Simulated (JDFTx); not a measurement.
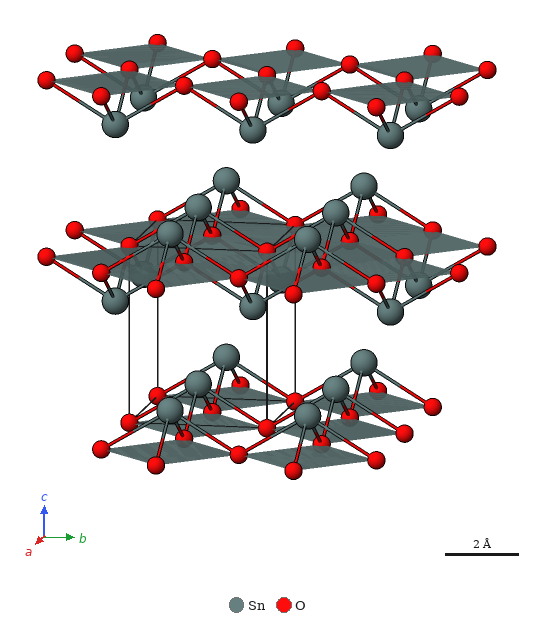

Figure 1. The structure as given in the input (polyhedral view of the cell of the calculation, repeated 2 × 2 × 2, seen slightly off an axis; polyhedra are completed across the faces of the cell). An atom can appear more than once, as a periodic image.

# Single-point calculation at one volume of an equation of state, with input and output: SnO

The run: single-point calculation at one volume of an equation of state of SnO (4 atoms in the cell). Method and program: Kohn-Sham DFT of a periodic cell, PBEsol, PseudoDojo-SR-PBEsol-0.4.1-standard, no spin polarisation (JDFTx 1.7.0 (patched build)).

The structure derives from a Materials Project entry. It belongs to a series of runs on one base structure; here: volume scaled by 1.04.

What the program printed
```
*************** JDFTx 1.7.0 (patched build) ***************

Input parsed successfully to the following command list (including defaults):
[... the input with its defaults ...]

---------- Setting up symmetries ----------

Found 16 point-group symmetries of the bravais lattice
Found 16 space-group symmetries with basis
Applied RMS atom displacement 0 bohrs to make symmetries exact.

---------- Initializing the Grid ----------
R =
[      7.30168            0            0  ]
[            0      7.30168            0  ]
[            0            0      9.35645  ]
unit cell volume = 498.835
G =
[   0.860513          0          0  ]
[          0   0.860513          0  ]
[          0          0   0.671535  ]
Minimum fftbox size, Smin = [  64  64  80  ]
Chosen fftbox size, S = [  64  64  80  ]

---------- Initializing tighter grid for wavefunction operations ----------
R =
[      7.30168            0            0  ]
[            0      7.30168            0  ]
[            0            0      9.35645  ]
unit cell volume = 498.835
G =
[   0.860513          0          0  ]
[          0   0.860513          0  ]
[          0          0   0.671535  ]
Minimum fftbox size, Smin = [  44  44  56  ]
Chosen fftbox size, S = [  48  48  56  ]

---------- Exchange Correlation functional ----------
Initalized PBEsol GGA exchange.
Initalized PBEsol GGA correlation.

---------- Setting up pseudopotentials ----------
Width of ionic core gaussian charges (only for fluid interactions / plotting) set to 0

Reading pseudopotential file 'pseudo/Sn.upf':
  'Sn' pseudopotential, 'PBESOL' functional
  Generated using ONCVPSP code by D. R. Hamann
  14 valence electrons, 3 orbitals, 6 projectors, 1001 radial grid points, with lMax = 2
    4D    l: 2   occupation: 10.0   eigenvalue: -0.947846
    5S    l: 0   occupation:  2.0   eigenvalue: -0.389375
    5P    l: 1   occupation:  2.0   eigenvalue: -0.136297
  Core radius for overlap checks: 2.33 bohrs.

Reading pseudopotential file 'pseudo/O.upf':
  'O' pseudopotential, 'PBESOL' functional
  Generated using ONCVPSP code by D. R. Hamann
  6 valence electrons, 2 orbitals, 5 projectors, 936 radial grid points, with lMax = 2
    2S    l: 0   occupation:  2.0   eigenvalue: -0.874950
    2P    l: 1   occupation:  4.0   eigenvalue: -0.329796
  Core radius for overlap checks: 1.39 bohrs.

Initialized 2 species with 4 total atoms.

Folded 1 k-points by 7x7x6 to 294 k-points.

---------- Setting up k-points, bands, fillings ----------
Reduced to 40 k-points under symmetry.
Computing the number of bands and number of electrons
Calculating initial fillings.
nElectrons:  40.000000   nBands: 27   nStates: 40

----- Setting up reduced wavefunction bases (one per k-point) -----
average nbasis = 6485.806 , ideal nbasis = 6485.216

---------- Setting up ewald sum ----------
Optimum gaussian width for ewald sums = 2.511225 bohr.
Real space sum over 1089 unit cells with max indices [  5  5  4  ]
Reciprocal space sum over 2535 terms with max indices [  6  6  7  ]

---------- Allocating electronic variables ----------
Initializing wave functions:  linear combination of atomic orbitals
Note: number of bands (27) exceeds available atomic orbitals (26)
Sn pseudo-atom occupations:   s ( 2 )  p ( 2 )  d ( 10 )
O pseudo-atom occupations:   s ( 2 )  p ( 4 )
	FillingsUpdate:  mu: +0.575363718  nElectrons: 40.000000
LCAOMinimize: Iter:   0  F: -166.9440795759233822  |grad|_K:  8.075e-03  alpha:  1.000e+00
	FillingsUpdate:  mu: +0.463007484  nElectrons: 40.000000
LCAOMinimize: Iter:   1  F: -167.1960017121044473  |grad|_K:  4.824e-03  alpha:  1.533e-01  linmin: -4.428e-01  cgtest:  8.679e-01
LCAOMinimize: Encountered beta<0, resetting CG.
[... 15 lines of inner loops ...]
LCAOMinimize: Iter:   7  F: -167.3052396697732718  |grad|_K:  1.219e-06  alpha:  7.690e-01  linmin:  2.793e-04  cgtest: -7.906e-03
	FillingsUpdate:  mu: +0.382186084  nElectrons: 40.000000
LCAOMinimize: Iter:   8  F: -167.3052396874732040  |grad|_K:  1.915e-07  alpha:  8.168e-01  linmin:  9.543e-05  cgtest:  3.440e-03
LCAOMinimize: Converged (|Delta F|<1.000000e-06 for 2 iters).

-------- Electronic minimization -----------
Will mix electronic density at each iteration.
	FillingsUpdate:  mu: +0.382186084  nElectrons: 40.000000
	FillingsUpdate:  mu: +0.356673837  nElectrons: 40.000000
SCF: Cycle:  0   F: -167.397767339455044   dF: -9.253e-02   |Residual|: 1.966e-01   |deigs|: 4.812e-02
	FillingsUpdate:  mu: +0.344438565  nElectrons: 40.000000
SCF: Cycle:  1   F: -167.418744056478687   dF: -2.098e-02   |Residual|: 3.990e-02   |deigs|: 1.591e-02
	FillingsUpdate:  mu: +0.345765262  nElectrons: 40.000000
SCF: Cycle:  2   F: -167.425174535198863   dF: -6.430e-03   |Residual|: 2.742e-02   |deigs|: 5.869e-03
	FillingsUpdate:  mu: +0.344749695  nElectrons: 40.000000
SCF: Cycle:  3   F: -167.425540763934862   dF: -3.662e-04   |Residual|: 8.777e-03   |deigs|: 9.837e-04
	FillingsUpdate:  mu: +0.344600132  nElectrons: 40.000000
SCF: Cycle:  4   F: -167.425574280242785   dF: -3.352e-05   |Residual|: 1.778e-03   |deigs|: 4.246e-04
	FillingsUpdate:  mu: +0.344587796  nElectrons: 40.000000
SCF: Cycle:  5   F: -167.425577801493347   dF: -3.521e-06   |Residual|: 6.592e-04   |deigs|: 1.486e-04
	FillingsUpdate:  mu: +0.344611581  nElectrons: 40.000000
SCF: Cycle:  6   F: -167.425578287026951   dF: -4.855e-07   |Residual|: 1.750e-04   |deigs|: 4.687e-05
	FillingsUpdate:  mu: +0.344624801  nElectrons: 40.000000
SCF: Cycle:  7   F: -167.425578373650524   dF: -8.662e-08   |Residual|: 5.013e-05   |deigs|: 3.698e-05
	FillingsUpdate:  mu: +0.344626705  nElectrons: 40.000000
SCF: Cycle:  8   F: -167.425578393658242   dF: -2.001e-08   |Residual|: 3.063e-05   |deigs|: 2.742e-05
	FillingsUpdate:  mu: +0.344625484  nElectrons: 40.000000
SCF: Cycle:  9   F: -167.425578400623664   dF: -6.965e-09   |Residual|: 2.080e-05   |deigs|: 6.223e-05
	FillingsUpdate:  mu: +0.344626550  nElectrons: 40.000000
SCF: Cycle: 10   F: -167.425578402783827   dF: -2.160e-09   |Residual|: 5.527e-06   |deigs|: 2.681e-05
	FillingsUpdate:  mu: +0.344626701  nElectrons: 40.000000
SCF: Cycle: 11   F: -167.425578403437186   dF: -6.534e-10   |Residual|: 5.870e-06   |deigs|: 2.191e-05
	FillingsUpdate:  mu: +0.344627354  nElectrons: 40.000000
SCF: Cycle: 12   F: -167.425578403667259   dF: -2.301e-10   |Residual|: 5.388e-06   |deigs|: 1.979e-05
SCF: Converged (|Delta E|<1.000000e-09 for 2 iters).

Setting wave functions to eigenvectors of Hamiltonian

# Stress tensor in Cartesian coordinates [Eh/a0^3]:
[  0.000120584            0            0  ]
[            0  0.000120584            0  ]
[            0            0  0.000105639  ]

# Ionic positions in lattice coordinates:
ion Sn   0.500000000000000   0.000000000000000   0.764626140000000 1
ion Sn   0.000000000000000   0.500000000000000   0.235373860000000 1
ion O   0.000000000000000   0.000000000000000   0.000000000000000 1
ion O   0.500000000000000   0.500000000000000   0.000000000000000 1

# Forces in Cartesian coordinates:
force Sn   0.000000000000000   0.000000000000000   0.007046555056466 1
force Sn   0.000000000000000   0.000000000000000  -0.007046555056463 1
force O   0.000000000000000   0.000000000000000  -0.000000000000000 1
force O   0.000000000000000   0.000000000000000  -0.000000000000000 1

# Energy components:
   Eewald =     -115.5393364138194698
       EH =       49.6340533750905948
     Eloc =     -138.8451418819645369
      Enl =      -49.7210193085050705
      Exc =      -51.8648231203181211
 Exc_core =       22.8317505876789575
       KE =      116.0789434591393530
-------------------------------------
     Etot =     -167.4255733026982966
       TS =        0.0000051009689687
-------------------------------------
        F =     -167.4255784036672594

IonicMinimize: Iter:   0  F: -167.425578403667259  |grad|_K:  2.877e-03
IonicMinimize: None of the convergence criteria satisfied after 0 iterations.

#--- Lowdin population analysis ---
# oxidation-state Sn +0.778 +0.778
# oxidation-state O -0.719 -0.719

Dumping 'run.eigStats' ...
	eMin: -0.460490 at state 0 ( [ +0.000000 +0.000000 +0.000000 ] spin 0 )
	HOMO: +0.335664 at state 0 ( [ +0.000000 +0.000000 +0.000000 ] spin 0 )
	mu  : +0.344627
	LUMO: +0.353442 at state 36 ( [ +0.428571 +0.428571 +0.000000 ] spin 0 )
	eMax: +0.693645 at state 39 ( [ +0.428571 +0.428571 +0.500000 ] spin 0 )
	HOMO-LUMO gap: +0.017778
	Optical gap  : +0.071940 at state 0 ( [ +0.000000 +0.000000 +0.000000 ] spin 0 )
Done!
```

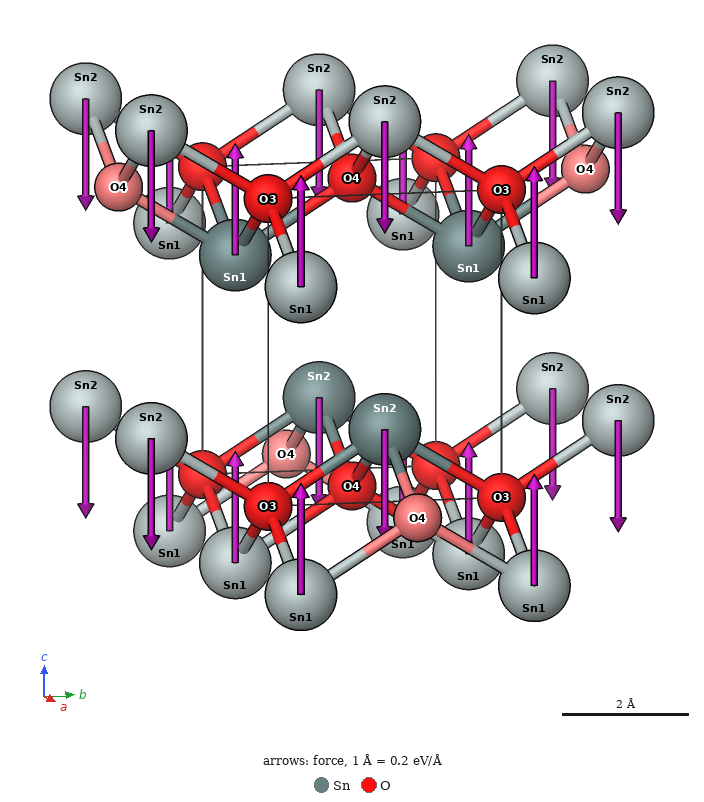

Figure 2. Forces on the atoms as pink arrows (ball-and-stick view of the cell of the calculation, seen slightly off an axis; neighbours outside the cell are drawn fainter; atoms are numbered from 1 in the order of the input). The largest act on Sn1, Sn2 (0.36 eV/Å). The geometry is not a stationary point of this energy.

This output came from the following input.

Input
```
lattice \
    7.3016771996     0.0000000000     0.0000000000 \
    0.0000000000     7.3016771996     0.0000000000 \
    0.0000000000     0.0000000000     9.3564538750
coords-type Lattice
ion Sn     0.5000000000     0.0000000000     0.7646261400 1
ion Sn     0.0000000000     0.5000000000     0.2353738600 1
ion O      0.0000000000     0.0000000000     0.0000000000 1
ion O      0.5000000000     0.5000000000     0.0000000000 1

ion-species pseudo/Sn.upf
ion-species pseudo/O.upf
elec-cutoff 42 336
elec-ex-corr gga-PBEsol
kpoint-folding 7 7 6
elec-smearing Fermi 0.0018374661
elec-n-bands 27
electronic-SCF nIterations 100 energyDiffThreshold 1e-09
electronic-minimize nIterations 30 energyDiffThreshold 1e-7
forces-output-coords Cartesian

dump-name run.$VAR
dump End Ecomponents EigStats BandEigs Kpoints Forces Stress ElecDensity Dtot KEdensity
```

Command:
```bash
jdftx -c 1 -i SnO.in -o SnO.out
```

Results in brief

| quantity | value |
| --- | --- |
| outcome | converged |
| space group (tolerance 0.01 Å) | P4/nmm (129) |
| electrons treated | 40 |
| free energy | −4555.8821 eV |
| Fermi energy | 9.378 eV |
| gap on the k-point mesh | 0.48 eV |
| pressure | −3.40 GPa |
| largest force (length of the vector) | 0.362 eV/Å |
| hardware | 1 thread of AMD EPYC (Zen 3), 200 GiB of memory available, shared host |
| wall time | 5.4 min |
| peak memory | 0.41 GiB |
